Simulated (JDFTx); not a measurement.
## CoO: 7 runs along one coordinate

System: CoO (R3m, 2 atoms in the cell).
Method: Kohn-Sham DFT of a periodic cell, PBEsol, PseudoDojo-SR-PBEsol-0.4.1-standard, spin-polarised (JDFTx 1.7.0 (patched build)).

The 7 runs differ only in the geometry, by an even scaling of the cell at fixed fractional positions. The structure derives from a Materials Project entry.

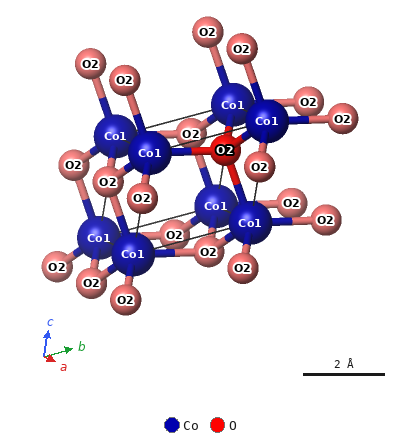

Figure 1. The structure of run 4 (ball-and-stick view of the cell of the calculation, seen slightly off an axis; neighbours outside the cell are drawn fainter; atoms are numbered from 1 in the order of the input). An atom can appear more than once, as a periodic image.

## Input of run 4
```
lattice \
    3.0277566923    -3.0277566923     0.0000000000 \
    1.7480761413     1.7480761413    -3.4961522826 \
    4.8499270895     4.8499270895     4.8499270895
coords-type Lattice
ion Co     0.9989783200     0.9989783200     0.9989783200 1
ion O      0.7510210300     0.7510210300     0.7510210300 1

ion-species pseudo/Co.upf
ion-species pseudo/O.upf
elec-cutoff 48 384
elec-ex-corr gga-PBEsol
kpoint-folding 10 10 10
elec-smearing Fermi 0.0018374661
elec-n-bands 19
spintype z-spin
initial-magnetic-moments Co 2
elec-initial-magnetization 2 no
electronic-SCF nIterations 100 energyDiffThreshold 1e-09
electronic-minimize nIterations 30 energyDiffThreshold 1e-7
forces-output-coords Cartesian

dump-name run.$VAR
dump End Ecomponents EigStats BandEigs Kpoints Forces Stress ElecDensity Dtot
```

Command:
```bash
jdftx -c 1 -i CoO.in -o CoO.out
```

Lattice vectors (Å) and fractional positions of run 4:
```
   1.602220    0.925042    2.566471
  -1.602220    0.925042    2.566471
   0.000000   -1.850084    2.566471
Co  0.998978  0.998978  0.998978
O   0.751021  0.751021  0.751021
```

Run 3 differs from it as follows:
```diff
-    3.0277566923    -3.0277566923     0.0000000000 \
-    1.7480761413     1.7480761413    -3.4961522826 \
-    4.8499270895     4.8499270895     4.8499270895
+    3.0074355653    -3.0074355653     0.0000000000 \
+    1.7363437332     1.7363437332    -3.4726874664 \
+    4.8173762624     4.8173762624     4.8173762624
```

## Results, with one run withheld

```csv
run,volume per atom (Å³),"free energy per atom, from the lowest run given (meV)",pressure (GPa)
1,10.727,0.00,−1.30
2,10.955,3.21,−3.32
3,11.183,?,?
4,11.411,18.79,−7.72
5,11.640,31.27,−9.87
6,11.868,46.74,−11.90
7,12.096,65.00,−13.79
```

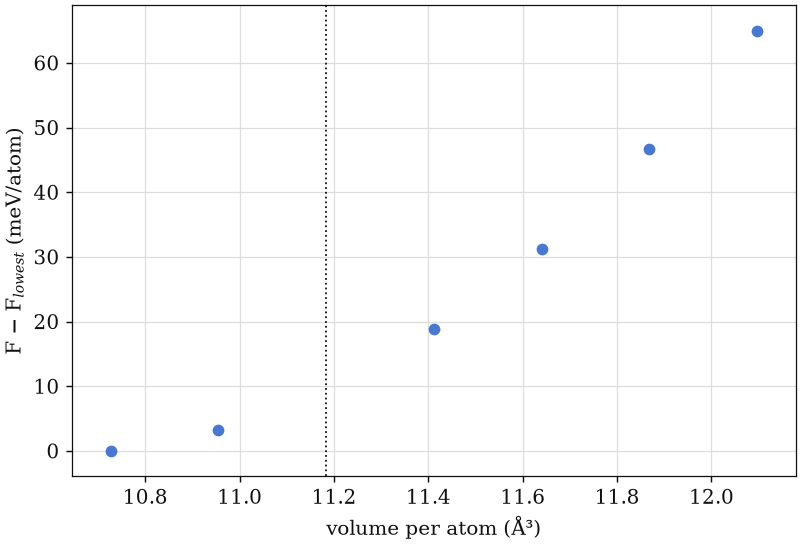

Figure 2. Free energy per atom of the runs given; the dotted line marks run 3.

Fit the runs given and predict run 3.

A cubic polynomial in V^(−2/3) (the Birch–Murnaghan form), fitted to the 6 runs given, misses them by at most 0.05 meV per atom. With x = V^(−2/3) − 0.19705 Å⁻², it reads F = 19.849 − 4266.4 x + 2.4888e+05 x² − 2.4891e+06 x³ (meV per atom). At run 3 it gives 9.46 meV per atom, and the run itself gives 9.43. The slope of the fit gives a pressure −dF/dV of −5.50 GPa there, and the run prints −5.51 GPa. The fit has no minimum inside this range.

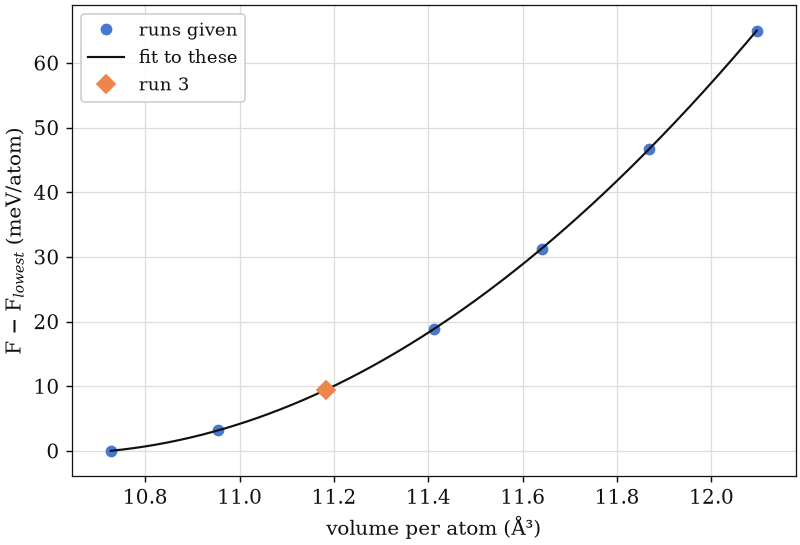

Figure 3. The fit and the withheld run.

## Some lines of the output (run 3)
```
[...]
unit cell volume = 150.936
     Etot =     -158.3704877696673066
        F =     -158.3712678226198420
	HOMO-LUMO gap: +0.000908
	Optical gap  : +0.003059 at state 7 ( [ +0.000000 +0.100000 +0.200000 ] spin 1 )
```

Time and hardware: 7 timed runs behind this (PBEsol equation of state; inputs of 2 atoms) took 5.3 to 7.4 min of wall time each (median 6.4 min), on one thread of Intel Xeon 6975P-C (Granite Rapids). The hosts were shared, so the times are rough.
